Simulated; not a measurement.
# Calculations on ZnS and related structures

### Relaxation

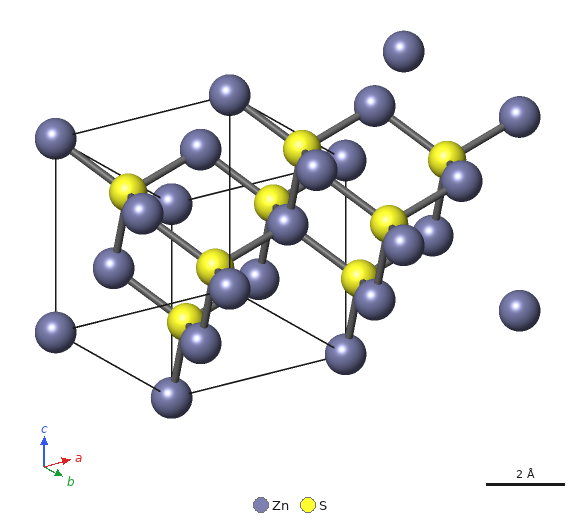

Starting structure of a crystal of ZnS (set up in F-43m). Style: ball-and-stick. Shown: the conventional cell (4 times the calculation's cell), repeated 2 × 1 × 1 with one cell outlined, from a free direction. Lengths and directions refer to the drawn axes.

Method: DFT PBE, scalar-relativistic, plane waves, PAW.

Input
```yaml
crystal:
  lattice:
    - [0.0, 2.6936828773, 2.6936828773]
    - [2.6936828773, 0.0, 2.6936828773]
    - [2.6936828773, 2.6936828773, 0.0]
  atoms:
    - { symbol: Zn, position: [0.0, 0.0, 0.0] }
    - { symbol: S, position: [0.25, 0.25, 0.25] }
basis:
  ecutwfc: 420
kpoints:
  mp_grid: { grid: [10, 10, 10] }
hamiltonian:
  xc: pbe
scf:
  occupations: { method: gaussian, width: 0.02 }
output:
  forces: true
  stress: true
  eigenvalues: true
  write_density: true
  write_potential: true
  elf: true
  volumetric_format: npy
relax:
  adjacent_minimum: "off"
  f_tol: 0.005
  max_steps: 80
  cell: { stress_tol: 0.05 }
```

Launched with:
```bash
dft run input.yaml --threads 4 --pin off --max-ram 6144MiB --backend cpu --events-out ev --progress --plain --runs-dir out
```

### What does the optimiser find from here?

The atoms keep their places relative to the cell (all moves are under 0.005 Å). The drawn cell changes as follows: a = b = c 5.387 → 5.442 Å (+1.0 %); the volume changes by +3.1 %. Some distances before and after: Zn1–S2 2.333 → 2.357 Å. The space group stays F-43m (No. 216). After 2 accepted moves (3 points after the start) the energy has fallen by 4.3 meV per atom. All forces vanish by symmetry, so only the cell relaxes. Pressure: 2.32 GPa at the start and 0.05 GPa at the end. The SCF was repeated once at an unchanged geometry on a basis and grid sized afresh for the cell, which shifted the energy by 0.2 meV per atom at most.

The end point in the same view:

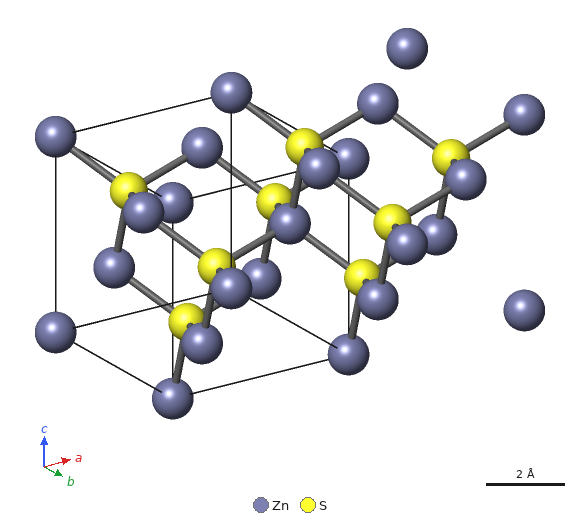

### Relaxation

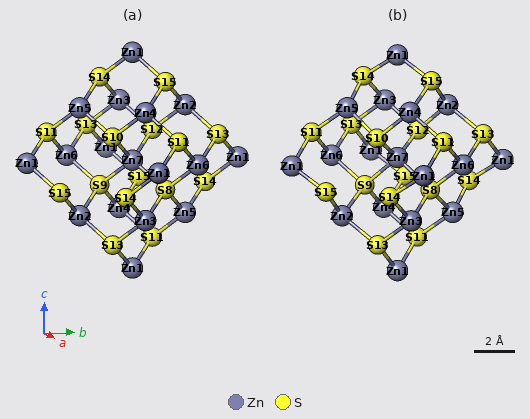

The structure of a defect cell of composition Zn7S8 (cell charge −2) before (left) and after (right) a relaxation, at one scale.

A ball-and-stick model of the atoms within 5.8 Å of the atom that moves most (axes of the conventional cell (4 times the calculation's cell)), seen slightly off an axis. Lengths and directions refer to the drawn axes.

Case: Zn on a Zn site beside a Zn vacancy, charge -2, atoms relaxed.

These are results of DFT PBE, scalar-relativistic, plane waves, PAW, not measurements. Settings: plane-wave cutoff 420 eV; k-point mesh 2 × 2 × 2; occupations gaussian; smearing width 0.02 eV; no spin polarisation; atoms relaxed in a fixed cell; force threshold 0.02 eV/Å; at most 60 steps.

> Summarise the run.

After 3 accepted moves (4 points after the start) the energy has fallen by 0.437 eV per cell of the calculation. The largest force component goes from 1 to 0.0022 eV/Å. 1 step only repeated the SCF at the same geometry. The largest moves, 0.13 Å, are those of Zn1, Zn2, Zn3, Zn4, Zn5 and Zn7. Zn7 goes along +c. By element the largest moves are Zn 0.13 Å, S 0.08 Å. The cell doesn't change. Some distances before and after: Zn1–S11 2.357 → 2.432 Å, Zn1–S14 2.357 → 2.313 Å, Zn6–S11 2.357 → 2.369 Å. Bond angles that change, for instance: S14–Zn1–S15 109.5° → 118.5°, S11–Zn1–S13 109.5° → 103.8°, Zn1–S14–Zn3 109.5° → 104.6°. The run took 2.8 s on 8 threads of Intel(R) Xeon(R) 6975P-C (Granite Rapids) (shared host), peak memory 0.85 GiB.

Limits of the set-up: the periodic images lie only 7.7 Å apart, so the values are limited by the cell's size; the cell is charged, on a uniform background, and energies carry no finite-size correction.

### Path

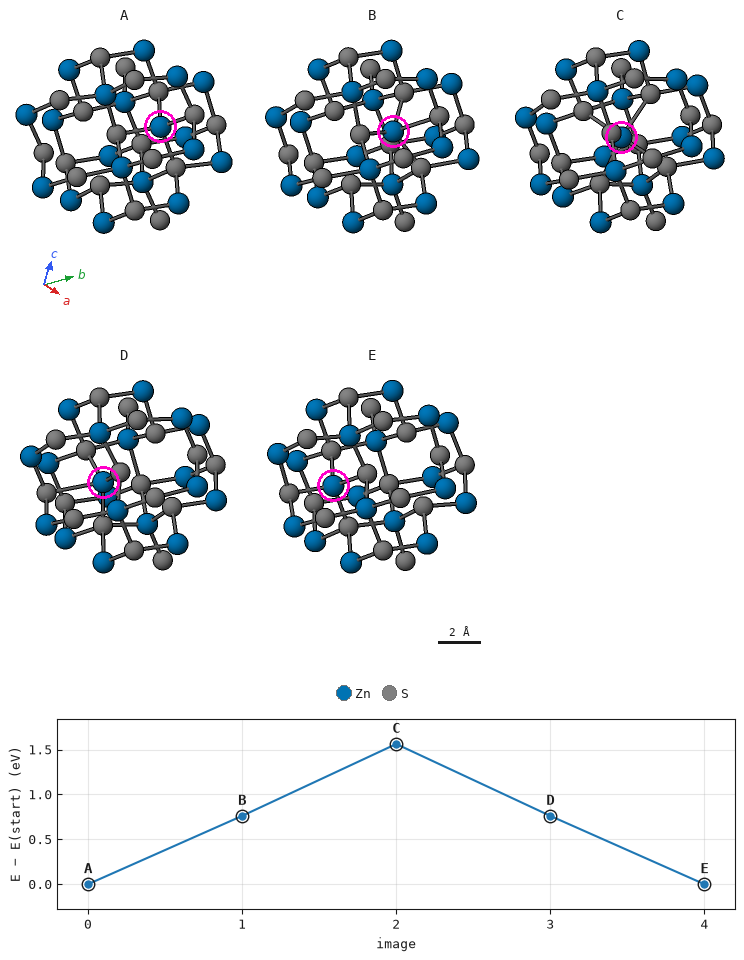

A search for the minimum-energy path of a defect cell of composition Zn$_{7}$S$_{8}$ (cell charge −2) (15 atoms in the cell) by the nudged elastic band. Images are numbered from 0 (start) to 4 (end). Frames A to E are images 0, 1, 2, 3, 4. A ball-and-stick model of the atoms within 5.5 Å of the middle of the path, seen slightly off an axis. The moving atom is ringed, with any periodic copies. Bonds to atoms that aren't drawn are left out.

The calculation used DFT PBE, scalar-relativistic, plane waves, PAW. Settings: plane-wave cutoff 420 eV; k-point mesh 2 × 2 × 2; Gaussian smearing 0.02 eV; 3 movable images; climbing image.

### Describe the mechanism and the energy profile.

The barrier is about 1.56 eV in both directions, with image 2 at the top; the ends have the same energy. A Zn atom travels furthest, 3.85 Å from end to end, along −b, on a path that bends up to 0.56 Å away from the straight line. At the highest image its nearest neighbour (S) is 2.28 Å away, against 2.31 Å at the start, and the surrounding atoms stand up to 0.54 Å off the mean of their end positions. The band converged in 11 iterations, with a climbing image at the top.

Limits of the set-up: the periodic images lie only 7.7 Å apart, so the values are limited by the cell's size; the cell is charged, on a uniform background, and energies carry no finite-size correction.
